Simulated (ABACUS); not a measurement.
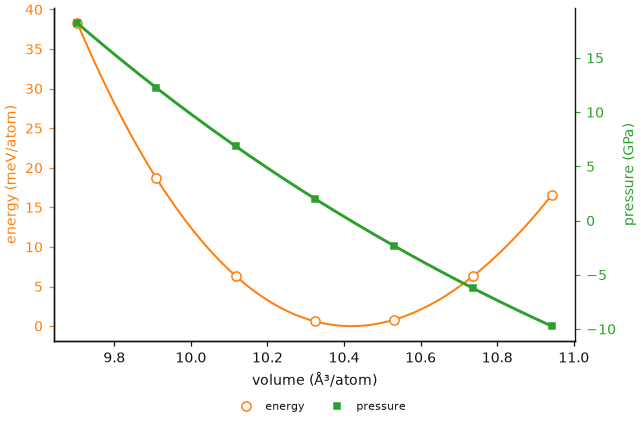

Plotted: energy and pressure against volume for TiO, space group P-62m (No. 189).

The given structure:
```
CELL_PARAMETERS angstrom
4.98909 0.00000 0.00000
-2.49454 4.32068 0.00000
0.00000 0.00000 2.87331
ATOMIC_POSITIONS crystal
Ti 0.00000 0.00000 0.00000
Ti 0.33333 0.66667 0.50000
Ti 0.66667 0.33333 0.50000
O 0.00000 0.39444 0.00000
O 0.39444 0.00000 0.00000
O 0.60556 0.60556 0.00000
```

Calculation (ABACUS 3.10.1): DFT in plane waves or numerical atomic orbitals with pseudopotentials, no spin polarisation; energies at scaled volumes of the given cell, shape and fractions fixed, counted from the fit's minimum, third-order Birch-Murnaghan fit. Level: PBE.

| setting | value |
| --- | --- |
| k mesh | 6×6×9 |
| occupations | Fermi–Dirac |
| smearing width | 0.05 eV |
| potentials | PseudoDojo NC SR 0.4.1 PBE standard |
| wave cutoff | 1143 eV |
| density cutoff | 4572 eV |
| program settings | basis pw |

> How stiff is the solid, and where is its volume at rest?

A third-order Birch–Murnaghan fit gives V0 = 10.42 Å³/atom, B0 = 220 GPa and B′ = 4.3.

> How does the pressure vary with volume?

It falls from 18.21 GPa at volume 9.70 Å³/atom to −9.73 GPa at 10.94 Å³/atom, and changes sign near 10.42 Å³/atom.

Note: the atomic fractions, and in a volume scan the shape, are frozen while scaling, which makes layered, chain and framework solids too stiff.

Timing: 8 timed runs behind this (PBE equation of state; inputs of 6 atoms) needed 55 s to 7.6 min of wall time each (median 66 s), on 4 MPI ranks of Intel Xeon Platinum 8488C (Sapphire Rapids). Launch command: `OMP_NUM_THREADS=1 mpirun -np 4 abacus > log`. The hosts were shared with other jobs.
